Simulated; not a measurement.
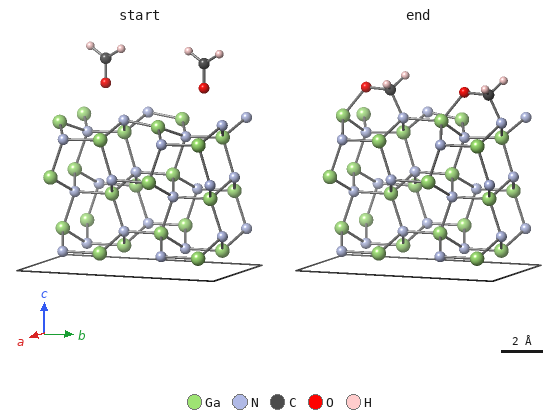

The structure of a slab of composition Ga12H2CN12O (cut from the P6_3mc phase) before (left) and after (right) a constrained relaxation, at one scale.

Style: ball-and-stick. Shown: the 1 × 2 repeat of the cell, outlined in the plane, without the vacuum (origin shifted), slightly off an axis.

Case: 1 CH2O a cell, donor, over a bridge N-N site. The slab is the (1 0 0) face of GaN with CH2O on it. 12 atoms are held fixed.

Level of theory: DFT PBE+D3(BJ), scalar-relativistic, plane waves, PAW. Set-up: plane-wave cutoff 420 eV; k-point mesh 3 × 3 × 1; occupations gaussian; smearing width 0.05 eV; no spin polarisation; dipole correction; atoms relaxed in a fixed cell; force threshold 0.04 eV/Å; at most 100 steps.

Q: Describe what moved and what it gained.

A: The energy falls by 2.907 eV per cell of the calculation in 47 accepted moves (54 points after the start). The largest force component left free by the constraints goes from 1.9 to 0.02 eV/Å. The line search rejected the trial steps at points 2, 11, 20, 27, 36, 53 of the run, counted from 0. 1 step only repeated the SCF at the same geometry. The forces were under the threshold at step 23 (counted from 0), but the run went on from there. The largest move is that of an H atom, 2.46 Å at 57° to the normal (−c side). By element the largest moves are H 2.46 Å, C 1.79 Å, O 0.97 Å, Ga 0.39 Å, N 0.11 Å. The lattice vectors keep their values. Near-neighbour distances that change, for instance: C–N 3.280 → 1.526 Å, Ga–O 2.983 → 1.864 Å, Ga–N 1.825 → 2.020 Å, C–O 1.219 → 1.406 Å. New near contacts form, among them: C–N (3.28 → 1.53 Å), Ga–O (2.98 → 1.86 Å). Among the angles between lasting bonds that change: Ga–N–Ga 99.5° → 112.4°, O–C–H 120.0° → 107.3°, Ga–N–Ga 99.5° → 111.4°. The run took 12 min on 4 threads of Intel(R) Xeon(R) 6975P-C (Granite Rapids), on a shared host, peak memory 2.8 GiB.

Limits of the set-up: the periodic images lie only 5.2 Å apart, so the values are limited by the cell's size.
